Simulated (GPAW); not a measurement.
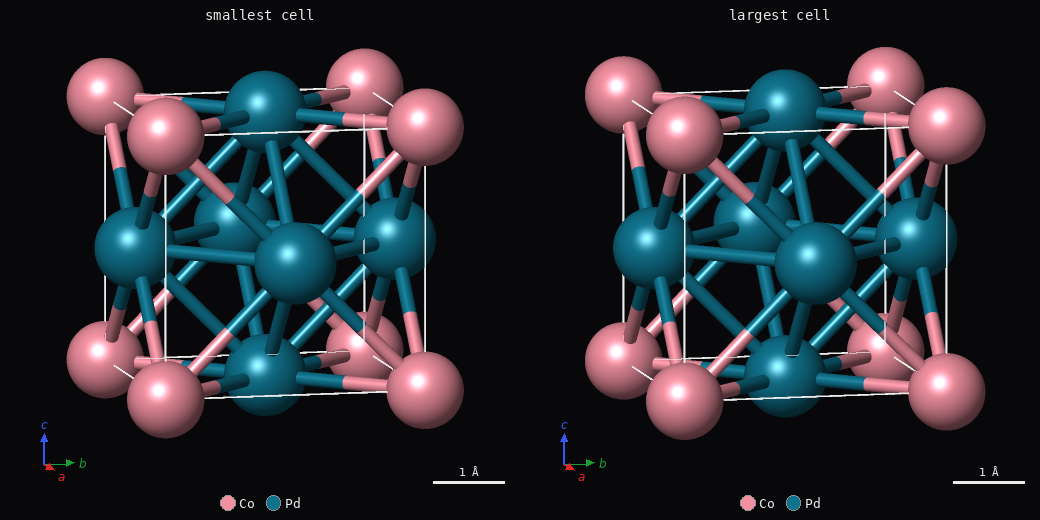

CoPd₃, Cu₃Au (L1₂) type, space group Pm-3m (No. 221), relaxed (cell and atoms, zero pressure) with five choices of dispersion term on top of PBEsol; the smallest and the largest of the relaxed conventional cells are drawn to one scale (sticks follow a distance rule). The start was a structure listed in the Materials Project. It needn't be the stable form of this composition.

Alike in all runs: GPAW 26.7.0; functional PBEsol; potentials PAW data sets generated in the run's folder for this functional; cutoff 600 eV; k mesh 5 × 5 × 5 on the run's cell of 4 atoms; occupations fermi-dirac, width 0.05 eV; collinear spin, ferromagnetic start; no spin-orbit coupling. All runs are metallic.

| level | volume (Å³/atom) | a (Å) | moment (μB/atom) |
| --- | --- | --- | --- |
| D3(BJ) | 13.32 | 3.763 | 0.72 |
| D3 | 13.39 | 3.770 | 0.73 |
| none | 13.74 | 3.802 | 0.75 |
| D3(BJ)-ATM | ? | ? | ? |
| D4 | 13.55 | 3.785 | 0.74 |

What does D3(BJ)-ATM give?

Volume 13.44 Å³/atom; a 3.774 Å; moment 0.73 μB/atom. That is between D3 and D4 in volume.

Order the levels by the relaxed volume, smallest first.

D3(BJ) (13.32 Å³/atom), D3 (13.39 Å³/atom), D3(BJ)-ATM (13.44 Å³/atom), D4 (13.55 Å³/atom), none (13.74 Å³/atom). Rows within a few tenths of a per cent can't be told apart.

Caveat: each step starts from the last one's moments, so a moment once lost doesn't come back; later steps reuse the first step's grids; pairwise dispersion terms can overbind metals strongly.

Timing: 5 timed runs behind this (inputs of 4 atoms) took 3.9 to 4.1 min of wall time each (median 4.1 min), on one thread of Arm Neoverse V1. Among them: PBEsol cell relaxation, 3.9 min; PBEsol+D3(BJ) cell relaxation, 4 min; PBEsol+D3 cell relaxation, 4.1 min; PBEsol+D4 cell relaxation, 4.1 min. The times give a sense of scale, and aren't a controlled comparison. The hosts were shared with other jobs, which can slow a run.
